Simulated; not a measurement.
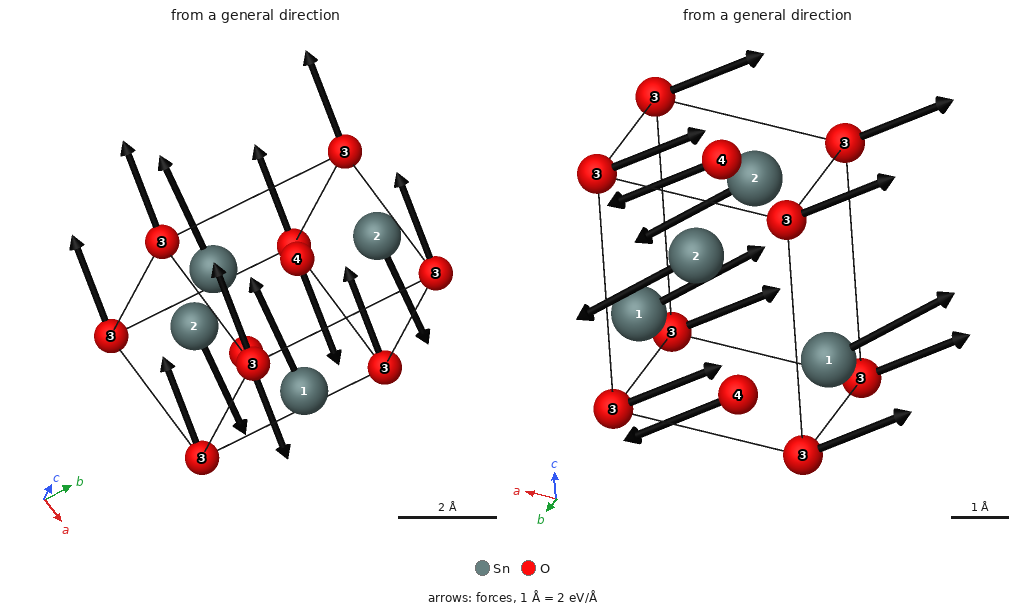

Drawn in the spheres-only manner and seen from two general directions. The simulation cell is drawn as a box. The arrows are the computed forces on the atoms.

System: SnO. The calculation used an electronic-structure code, DFT PBE+D3(BJ), scalar-relativistic, plane waves, PAW, with an energy cutoff of 420 eV, k-point mesh 10×10×8, Gaussian smearing of 0.15 eV, no spin polarisation.

Has this structure been optimised to equilibrium?

Answer. No. The atoms still feel forces of up to about 4.5 eV/Å, far above a usual threshold of 0.01 to 0.03 eV/Å.

On average, how strongly is each element pushed?

Answer. Mean magnitudes: about Sn 4.3 eV/Å, O 4 eV/Å.

Starting structure: a structure as deposited in the Crystallography Open Database. The cell was then strained or its atoms displaced on purpose. It went into a calculation with the program.

Timing: the PBE+D3(BJ) single point behind this (4 atoms in its input) took 62 s (wall time) on one thread of Arm Neoverse V2, with a peak memory of 0.79 GiB. The host was shared with other jobs. The program was a development build.
